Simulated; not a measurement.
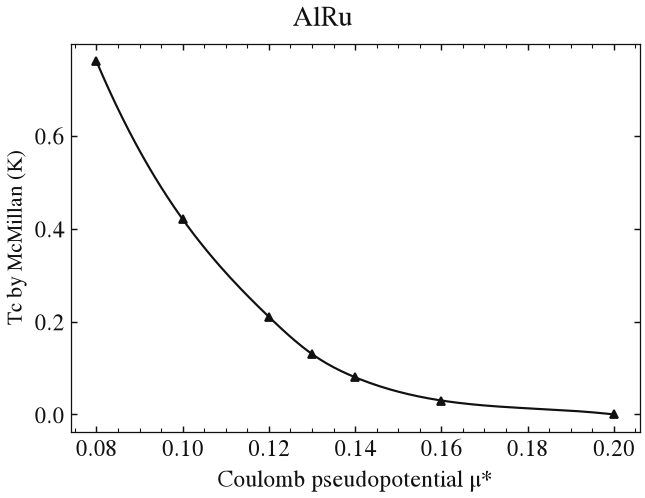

The plot gives the computed Tc by McMillan against Coulomb pseudopotential μ* for AlRu, space group Pm-3m (No. 221).

Starting cell:
```xyz
2
Lattice="3.0032 0.0000 0.0000 0.0000 3.0032 0.0000 0.0000 0.0000 3.0032" Properties=species:S:1:pos:R:3 pbc="T T T"
Al    0.0000    0.0000    0.0000
Ru    1.5016    1.5016    1.5016
```

How it was computed, with an electronic-structure code: plane-wave density functional theory, PAW datasets, Methfessel-Paxton smearing 0.2 eV: electron-phonon coupling from a displaced supercell and closed forms of the transition temperature against the Coulomb pseudopotential; spin fluctuations left out. Level: PBE, no spin polarisation.

| setting | value |
| --- | --- |
| PAW set | soft_2 |
| wave cutoff | 420 eV |
| k mesh | 12×12×12 |
| supercell | (2, 2, 2) |
| fine mesh | 24×24×24 |

From this curve and the settings, what does the calculation give for the Tc by Allen–Dynes at the same points?

The Tc by Allen–Dynes falls from 0.77 K at Coulomb pseudopotential μ* 0.08 to 0.00 K at 0.20.

```
Coulomb pseudopotential μ*  Tc by Allen–Dynes (K)
                      0.08                   0.77
                      0.10                   0.43
                      0.12                   0.21
                      0.13                   0.14
                      0.14                   0.08
                      0.16                   0.03
                      0.20                   0.00
```

Caveats: not converged in the fine mesh; small supercell, couplings not converged in it.

Cost: the PBE phonon run behind this needed 2.7 min on 8 threads of Intel Xeon at 2.5 GHz (Skylake/Cascade Lake), with a peak memory of 2 GiB. Launch command: `dft run input.yaml --threads 8 --pin off --max-ram 15360MiB --backend cpu --events-out ev --progress --plain --runs-dir out`. The host was shared with other jobs. The program was a development build.
